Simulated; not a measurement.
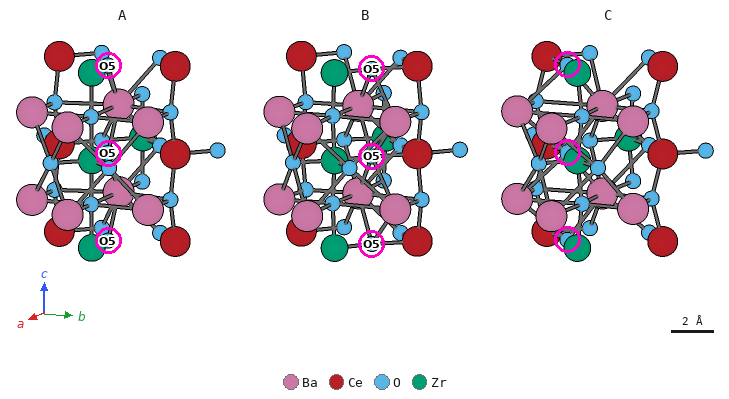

3 geometries from a converged minimum-energy path of a defect cell of composition Ba2CeZrO5 (9 atoms in the cell), shuffled. The picture is a ball-and-stick view of the atoms within 5.5 Å of the middle of the path, seen slightly off an axis. The moving atom is ringed, with any periodic copies. Bonds to atoms that aren't drawn are left out.

Computed with DFT PBE, scalar-relativistic, plane waves, PAW. Settings: plane-wave cutoff 420 eV; k-point mesh 3 × 3 × 3; Gaussian smearing 0.05 eV; 3 movable images; climbing image.

Question: One of them is the converged climbing image. Which?

Answer: A. In order along the path, whose images run from 0 to 4: B (image 0, 0.00 eV), A (image 2, +0.81 eV), C (image 4, 0.00 eV). It is a vacancy jump: a nearby atom moves into the empty site and leaves its own site empty. An O atom travels furthest, 2.53 Å from end to end, along −b, on a path that bends up to 0.36 Å away from the straight line. At the highest image its nearest neighbour (Zr) is 1.96 Å away, against 2.08 Å at the start, and the surrounding atoms stand up to 0.34 Å off the mean of their end positions.

Limits of the set-up: the periodic images lie only 4.3 Å apart, so the values are limited by the cell's size; 4f states are treated without a Hubbard U.

The run behind this (9 atoms in its input) needed 2.7 min on 8 threads (processor not recorded). Command: `dft run input.yaml --threads 8 --pin off --max-ram 12288MiB --backend cpu --events-out ev --progress --plain --runs-dir out`. The program was a development build.
